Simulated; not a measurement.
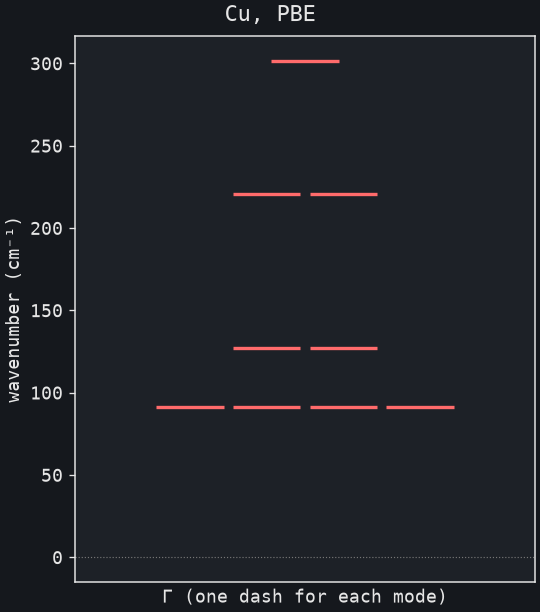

How it was computed, with an electronic-structure code: harmonic phonon frequencies at the zone centre with atoms at rest in the given cell, without the long-range term of polar modes, the three translations left out, imaginary frequencies are negative; plane waves with PAW datasets, Γ-centred k mesh. Level: PBE, no spin polarisation.

```json
{"setting": "wave cutoff", "value": "420 eV"}
{"setting": "k mesh", "value": "18×18×6"}
{"setting": "occupations", "value": "Fermi–Dirac"}
{"setting": "smearing width", "value": "0.15 eV"}
{"setting": "pressure", "value": "18 GPa"}
{"setting": "phonon method", "value": "linear response"}
```

Structure:
```xyz
4
Lattice="2.4819 0.0000 0.0000 -1.2409 2.1494 0.0000 0.0000 0.0000 8.1211" Properties=species:S:1:pos:R:3 pbc="T T T"
Cu    0.0000    0.0000    0.0000
Cu    0.0000    1.4329    2.0303
Cu    0.0000    0.0000    4.0606
Cu    1.2409    0.7165    6.0908
```

Zone-centre optical phonon frequencies (the three acoustic modes are left out) for Cu, space group P6_3/mmc (No. 194).

No frequency is imaginary, so the structure is stable to these displacements (zone-boundary modes weren't tested here). The highest mode lies at 301.3 cm⁻¹. The optical modes lie at 91.0 (×2), 92.7 (×2), 127.3 (×2), 220.7, 223.0, 301.3 cm⁻¹.

Limits of the calculation: metal sensitive to the k mesh.

Run time: the PBE phonon run behind this needed 8.2 min on one thread of Intel Xeon 6975P-C (Granite Rapids), with a peak memory of 2.3 GiB. Command: `dft run input.yaml --threads 1 --pin off --max-ram 3072MiB --backend cpu --events-out ev --progress --plain --runs-dir out`. The host was shared, and the program was a development build.
